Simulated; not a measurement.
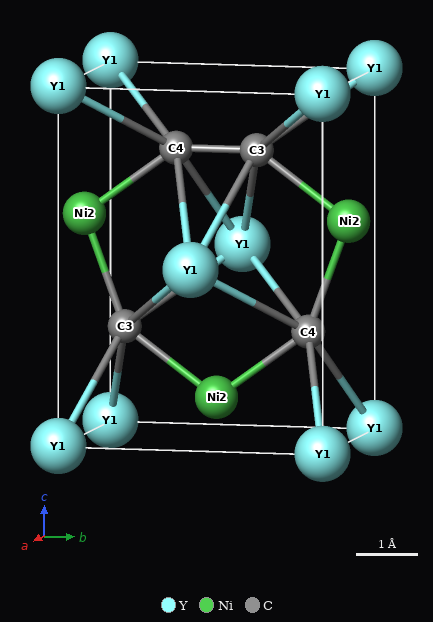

The structure (ball-and-stick view of the cell 2 times as large as that of the calculation, set on its symmetry axes, seen slightly off an axis; atoms are numbered from 1 in the order of the input).

## Run report: YNiC₂, single-point calculation (part 1 of 2)

YNiC₂ (Amm2, 4 atoms in the cell), computed with DFT, LDA, PAW with the program's default frozen-core files, scalar-relativistic, spin-polarised.

The structure derives from a Materials Project entry. It belongs to a series of runs on one base structure; here: parallel moments, PAW files. Figures and captions count atoms from 1; the log counts them from 0 in places.

**Log**
```
Engine: dft, x86_64-unknown-linux-gnu
Pseudopotentials: kind: paw
Pseudopotential: Y, paw, valence charge 11, recommended cutoff 420 eV (normal), Y.paw
Pseudopotential: Ni, paw, valence charge 18, recommended cutoff 420 eV (normal), Ni.paw
Pseudopotential: C, paw, valence charge 4, recommended cutoff 420 eV (normal), C.paw
Functional definition: SPW92
  exchange = slater_x
  correlation = pw_c
Crystal: 4 atoms, lattice volume = 48.444 Å³
Basis set: ecut = 420 eV, 955 PW (Γ)
Bands: 24, of which v1, the nominal top of the filled ones, is band 19 counted from 1 (18 counted from 0)
Symmetry: 4 space group operations
Space group: Amm2 (ITA 38), of the structure as read, at distance tolerance 3.6e-5 Å
Magnetic group: BNS 38.187 (UNI 285), of the structure as read, at distance tolerance 3.6e-5 Å
k-points: 125 of 729 (time reversal used)
Non-local potential: Y, projectors of the file, l = 0: 3, l = 1: 2, l = 2: 2, l = 3: 1
Non-local potential: Ni, projectors of the file, l = 0: 3, l = 1: 2, l = 2: 3, l = 3: 1
Non-local potential: C, projectors of the file, l = 0: 2, l = 1: 2, l = 2: 1
PAW form: soft (Blöchl's): semilocal exchange-correlation on the pseudo side does not see the compensation charge
PAW frozen core: Y, regenerated for the run's functional, and the local potential with it (the file was generated under x = pbe(κ = 0.804, μ = 0.2195149727645171), c = pbe(β = 0.06672455060314922))
PAW frozen core: Ni, regenerated for the run's functional, and the local potential with it (the file was generated under x = pbe(κ = 0.804, μ = 0.2195149727645171), c = pbe(β = 0.06672455060314922))
PAW frozen core: C, regenerated for the run's functional, and the local potential with it (the file was generated under x = pbe(κ = 0.804, μ = 0.2195149727645171), c = pbe(β = 0.06672455060314922))
PAW one-centre angular grid: Y, 590 points (default); XC on 64 Gauss nodes
PAW one-centre angular grid: Ni, 590 points (default); XC on 64 Gauss nodes
PAW one-centre angular grid: C, 110 points (default); XC on 64 Gauss nodes
Initial density: superposition of atomic densities (chi_scale 0.1, normalization cell, long waves kept (reshape's long-wave potential 0.00 eV rms))
Starting moments: Σ|m| = 2.1 μB on 2 of 4 sites
Initial wavefunctions: pseudopotential atomic-orbital guess
Functional: x = slater, c = lda
SCF iter   1: F=—  HF=-10006.844542 eV  |F-HF|=—  |Δ(HF+E_count)|=         —  Δρ=1.05e-1 (↑1.05e-1 ↓5.15e-2)  dr2=3.35e0  dr2_m=1.97e0  M=0.387 μB ∫|m|=0.583 μB  β_m=0.30  ethr=3.10e-3  ⟨swp⟩=5.0  Hψ=21919  notcnv=0
preconditioner: auto → Kerker (q_TF=auto, 2.608 Å⁻¹)  [metal: Δε(μ)=0.003 eV  Ē_g=12.394 eV  σ=0.100 eV  W_gap=0.01  n_scr=16 (ndim 8)  ℏωp=27.7 eV  f_vac=0.000  D(μ)=1.34/eV (n_scr^D=8)]
spin=Collinear: Kerker preconditioning applied to the charge; magnetization (m = ρ↑ − ρ↓) channel mixes plain (no charge-response kernel on spin).
SCF iter   2: F=—  HF=-10006.713658 eV  |F-HF|=—  |Δ(HF+E_count)|=   1.31e-1  Δρ=8.81e-2 (↑3.85e-2 ↓8.81e-2)  dr2=1.89e0  dr2_m=1.52e0  M=0.265 μB ∫|m|=0.388 μB  β_m=0.30  ethr=3.10e-3  ⟨swp⟩=2.2  Hψ=11228  notcnv=0
SCF iter   3: F=—  HF=-10006.636545 eV  |F-HF|=—  |Δ(HF+E_count)|=   7.71e-2  Δρ=5.09e-2 (↑5.09e-2 ↓4.39e-2)  dr2=5.50e-1  dr2_m=8.46e-1  M=0.217 μB ∫|m|=0.346 μB  β_m=0.30  ethr=3.10e-3  ⟨swp⟩=2.1  Hψ=9681  notcnv=0
SCF iter   4: F=—  HF=-10006.540997 eV  |F-HF|=—  |Δ(HF+E_count)|=   9.55e-2  Δρ=3.63e-2 (↑3.37e-2 ↓3.63e-2)  dr2=6.78e-2  dr2_m=5.32e-1  M=0.174 μB ∫|m|=0.281 μB  β_m=0.30  ethr=1.49e-3  ⟨swp⟩=2.0  Hψ=10689  notcnv=0
SCF iter   5: F=—  HF=-10006.559741 eV  |F-HF|=—  |Δ(HF+E_count)|=   1.87e-2  Δρ=3.09e-2 (↑2.41e-2 ↓3.09e-2)  dr2=3.49e-2  dr2_m=3.34e-1  M=0.135 μB ∫|m|=0.228 μB  β_m=0.30  ethr=1.83e-4  ⟨swp⟩=2.3  Hψ=11083  notcnv=0
SCF iter   6: F=—  HF=-10006.576010 eV  |F-HF|=—  |Δ(HF+E_count)|=   1.63e-2  Δρ=2.38e-2 (↑2.38e-2 ↓1.93e-2)  dr2=9.55e-3  dr2_m=2.06e-1  M=0.108 μB ∫|m|=0.189 μB  β_m=0.30  ethr=9.44e-5  ⟨swp⟩=1.6  Hψ=7534  notcnv=0
SCF iter   7: F=—  HF=-10006.588650 eV  |F-HF|=—  |Δ(HF+E_count)|=   1.26e-2  Δρ=1.79e-2 (↑1.79e-2 ↓1.65e-2)  dr2=1.35e-3  dr2_m=1.31e-1  M=0.085 μB ∫|m|=0.154 μB  β_m=0.30  ethr=2.58e-5  ⟨swp⟩=2.1  Hψ=9081  notcnv=0
SCF iter   8: F=—  HF=-10006.596243 eV  |F-HF|=—  |Δ(HF+E_count)|=   7.59e-3  Δρ=1.38e-2 (↑1.38e-2 ↓1.37e-2)  dr2=1.63e-4  dr2_m=8.44e-2  M=0.067 μB ∫|m|=0.125 μB  β_m=0.30  ethr=3.64e-6  ⟨swp⟩=2.0  Hψ=7575  notcnv=0
Mixer restart at iter 8: flushing history
spin-set hold released at iteration 8 (site moments contracting): the magnetisation degrees of freedom join the quasi-Newton model from the next iteration; the mixer history was flushed
SCF iter   9: F=—  HF=-10006.601220 eV  |F-HF|=—  |Δ(HF+E_count)|=   4.98e-3  Δρ=1.13e-2 (↑1.08e-2 ↓1.13e-2)  dr2=9.73e-5  dr2_m=5.42e-2  M=0.053 μB ∫|m|=0.102 μB  β_m=0.54  ethr=4.41e-7  ⟨swp⟩=2.2  Hψ=10585  notcnv=0
SCF iter  10: F=—  HF=-10006.610644 eV  |F-HF|=—  |Δ(HF+E_count)|=   9.42e-3  Δρ=4.49e-3 (↑4.49e-3 ↓4.90e-4)  dr2=7.81e-3  dr2_m=1.86e-3  M=0.008 μB ∫|m|=0.022 μB  β_m=0.45  ethr=2.63e-7  ⟨swp⟩=3.1  Hψ=12896  notcnv=0
SCF iter  11: F=—  HF=-10006.610084 eV  |F-HF|=—  |Δ(HF+E_count)|=   5.60e-4  Δρ=6.82e-4 (↑5.02e-4 ↓6.82e-4)  dr2=2.63e-4  dr2_m=8.75e-5  M=-0.002 μB ∫|m|=0.006 μB  β_m=0.58  ethr=2.63e-7  ⟨swp⟩=2.7  Hψ=12350  notcnv=0
SCF iter  12: F=—  HF=-10006.610115 eV  |F-HF|=—  |Δ(HF+E_count)|=   3.09e-5  Δρ=2.73e-4 (↑2.04e-4 ↓2.73e-4)  dr2=1.91e-5  dr2_m=2.14e-5  M=-0.001 μB ∫|m|=0.003 μB  β_m=0.79  ethr=2.63e-7  ⟨swp⟩=1.5  Hψ=7304  notcnv=0
SCF iter  13: F=—  HF=-10006.610137 eV  |F-HF|=—  |Δ(HF+E_count)|=   2.28e-5  Δρ=1.86e-4 (↑1.86e-4 ↓1.61e-4)  dr2=3.99e-5  dr2_m=2.33e-7  M=-0.000 μB ∫|m|=0.000 μB  β_m=0.89  ethr=5.18e-8  ⟨swp⟩=2.1  Hψ=9476  notcnv=0
SCF iter  14: F=—  HF=-10006.610134 eV  |F-HF|=—  |Δ(HF+E_count)|=   3.36e-6  Δρ=3.80e-5 (↑3.80e-5 ↓2.96e-5)  dr2=1.39e-6  dr2_m=2.10e-8  M=-0.000 μB ∫|m|=0.000 μB  β_m=0.64  ethr=5.18e-8  ⟨swp⟩=1.9  Hψ=6611  notcnv=0
iter 15 did not close the SCF: its close was put off for a magnetic moment that had not settled (scf_convergence_deferred on its scf_iter line)
SCF iter  15: F=-10006.610134 eV  HF=-10006.610134 eV  |F-HF|=3.15e-8  |Δ(HF+E_count)|=   1.62e-7  Δρ=6.46e-6 (↑6.46e-6 ↓4.13e-6)  dr2=3.99e-8  dr2_m=1.85e-9  M=-0.000 μB ∫|m|=0.000 μB  β_m=0.82  ethr=2.70e-10  ⟨swp⟩=7.0  Hψ=37572  notcnv=0
SCF iter  16: F=-10006.610134 eV  HF=-10006.610134 eV  |F-HF|=1.41e-9  |Δ(HF+E_count)|=   5.47e-9  Δρ=1.34e-6 (↑1.05e-6 ↓1.34e-6)  dr2=2.77e-9  dr2_m=1.93e-11  M=-0.000 μB ∫|m|=0.000 μB  ethr=1.08e-10  ⟨swp⟩=5.6  Hψ=34196  notcnv=0
WARN: the starting moments were not kept: the SCF closed with an absolute magnetisation of 2.1e-6 μB, where they sum to 2.1 μB in size (2 sites). That is at most 0.1 of that sum. Measured as dr2_m measures the in/out step, that magnetisation stands 4.4e-12 eV from none, at or under the dr2_threshold of 1.0e-7 eV: it is no larger than a step whose dr2_m would equal this threshold. The system may hold no moment; this SCF shows only that its start led to no more than that. To try another start: raise the starting moments (crystal.atoms[].spin, magnetization.per_species, magnetization.initial_magnetization, or on a non-collinear deck that types none of these the spinor_matrix: blocks that start its atoms; where the total moment is fixed, keep their sum and leave initial_magnetization as it is; typed ones take the place of any that the run laid by itself, positive ones on a crystal's lanthanoids without a Hubbard term where scf.initial_density.shell_occupations: [] is typed) or, if the notice of its spin-set hold's release reads "site moments contracting" or "site moments show no strong build", lengthen the hold (scf.mixing.spin_hold: { on: { confirm: 4 } }). Each may lead to a state that holds a moment. A second SCF, from the converged charge density, with the starting moments and any scf.initial_density.shell_occupations laid on it anew, would have followed, and was not run: the deck does not ask for one (magnetization.retry_lost_moments is false, the default). To let it run, set magnetization.retry_lost_moments: true and run the deck again, where that key's refused combinations let it; where memory then withholds it, that run's warning says so.
SCF 1 converged in 16 iterations: F = -10006.610134 eV  dr2 = 2.77e-9
  greatest PAW one-centre occupation: 1.001 electrons in one spin orbital (limit 2), on the Ni atom at site 1 (counted from 0), in its partial waves of l = 1
```

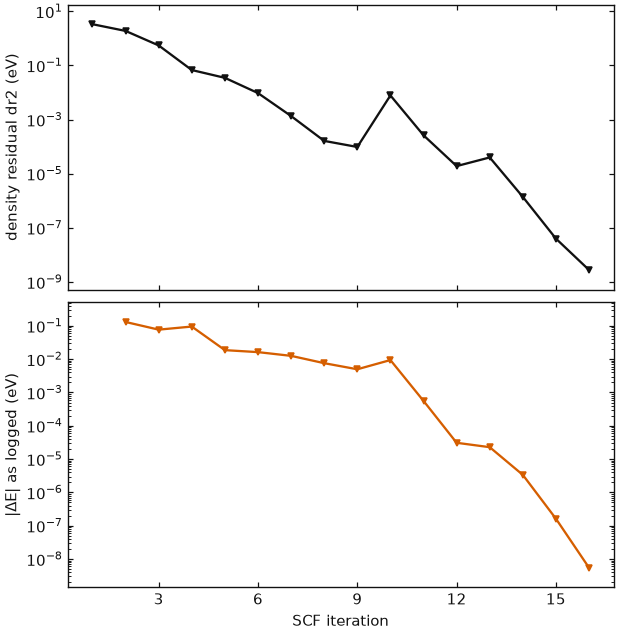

Convergence of the self-consistent field: density residual dr2 and size of the energy change against the SCF iteration. The residual falls unevenly and jumps up by a factor of two or more 2 times on the way down.

```
SCF converged after 16 iterations
Magnetization: -0.0000 μB (18.5000 up, 18.5000 down)
Absolute magnetization: 0.0000 μB (∫|ρ↑−ρ↓|, with the PAW one-centre terms)
Spin contamination: 0.0000 ħ² per cell (⟨S²⟩ above its minimum at these occupations)
Per-site moments (μB) at R_I (Å): [(-2.1763688306257425e-7, 1.0875028484434182), (-1.0539099383209703e-6, 0.7952816982333033), (2.5353957985663606e-8, 0.564804814118613), (2.535395784741209e-8, 0.564804814118613)]
Free energy (F): -10006.610134 eV
Harris-Foulkes:  -10006.610134 eV  (|F-HF|=1.41e-9)
Internal energy: -10006.567414 eV  (E = F + TS)
E sigma→0 (E₀):  -10006.588774 eV
Entropy (-TS):   -0.042720 eV (-10.680 meV/atom)
Fermi energy:    13.648275 eV
--- Per-component energies (eV) ---
  E_band       = -412.749570
  E_kinetic    = 768.579004
  E_local      = -5252.962403  (includes V_loc(G=0)·N_el)
  E_nonlocal   = 745.054045
  E_hartree    = 2174.021018
  E_xc         = -353.934721
  E_vxc        = -429.610621  (∫ρ·V_xc dr)
  E_paw        = -4467.838737  (= ΣΔE_a)
  E_vpaw       = -591.854338  (= ΣTr[D̂ρ^β])
  E_aug_tail   = 0.000450  (compensation charges beyond the density's cutoff)
  E_ewald      = -3620.375441
  E_core_change = 0.889371  (= ΣΔE_core)
  E_smearing   = -0.042720  (= −TS)
  E_closure    = 0.000000  (closes the sum)
  Σ components = -10006.610134   (vs F -10006.610134, Δ=0.00e0)
--- Forces (eV/Å), atoms counted from 1 ---
  atom   1  Y      0.00000000     0.00000000    -0.01385294
  atom   2  Ni     0.00000000     0.00000000     0.07901602
  atom   3  C      0.00000000    -0.11911424    -0.03258119
  atom   4  C      0.00000000     0.11911424    -0.03258119
  max |Σ_I F_I| component: 6.89e-7 eV/Å
--- Stress (GPa, compression-positive) ---
       -7.064317       0.000000       0.000000
        0.000000      -8.692819       0.000000
        0.000000       0.000000      -9.119500
  P = ⅓ Tr σ = -8.2922 GPa (-82.922 kbar)
--- Band table (eV; the first three rows and the last of 250) ---
  k-point 0 ↑: bands = ["-89.5439", "-50.5624", "-50.5033", "-50.0588", "-28.7342", "-8.8092", "-8.7351", "-8.7008", "-2.0651", "5.3793", "6.8631", "8.3401", "9.6244", "10.1230", "10.9597", "11.3099", "11.6167", "12.4418", "14.0566", "14.1057", "15.5317", "17.1950", "17.3361", "17.3826"]
  k-point 1 ↑: bands = ["-89.5439", "-50.5624", "-50.5034", "-50.0588", "-28.7322", "-8.8051", "-8.7635", "-8.7117", "-1.9914", "5.2142", "6.9460", "8.4866", "9.5048", "10.1944", "10.9924", "11.3142", "11.3274", "12.2971", "13.9658", "14.5335", "15.5096", "17.1586", "17.2177", "17.5616"]
```

Run time: the run behind this (4 atoms in its input) took 19 s (wall time) on 2 threads of Intel Xeon Platinum 8488C (Sapphire Rapids), with a peak memory of 0.61 GiB. Command: `dft run input.yaml --threads 2 --pin off --max-ram 6144MiB --backend cpu --events-out ev --progress --plain --runs-dir out`. The host was shared, so the time is rough. The program was a development build.
